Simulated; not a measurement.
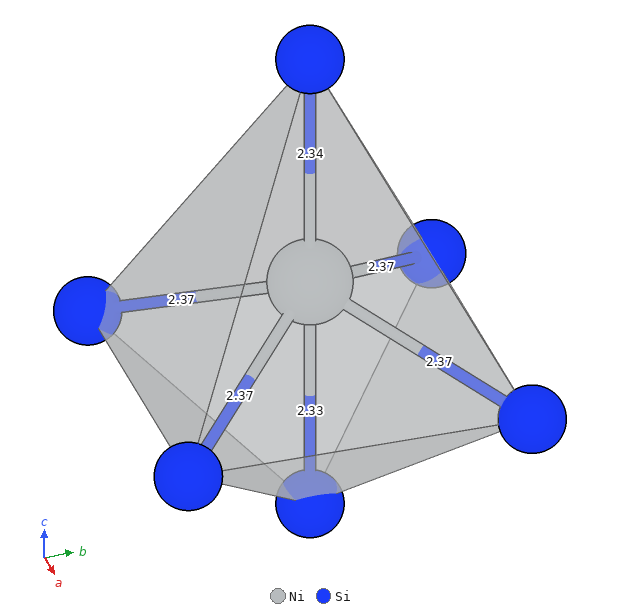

Coordination of Ni in SiNi (Pmmn); bond lengths in Å. The shape measure S (0 to 100) is the computed least-squares distance from an ideal polyhedron; S = 0 means ideal. Source: coordinates from a relaxation with DFT PBE+D3(BJ), scalar-relativistic, plane waves, PAW.

Question: What geometry does the central atom have?

Answer: NiSi6: a strongly distorted octahedron (coordination number 6, S = 4.38; next best trigonal prism, S = 19.5).

Question: Does the central atom sit at the centroid of its ligands?

Answer: No, it is displaced by 0.58 Å; the site symmetry is mm2.

The PBE+D3(BJ) cell relaxation behind this (4 atoms in its input) took 2.8 min of wall time on one thread of Arm Neoverse V2. The host was shared with other jobs. The program was a development build.
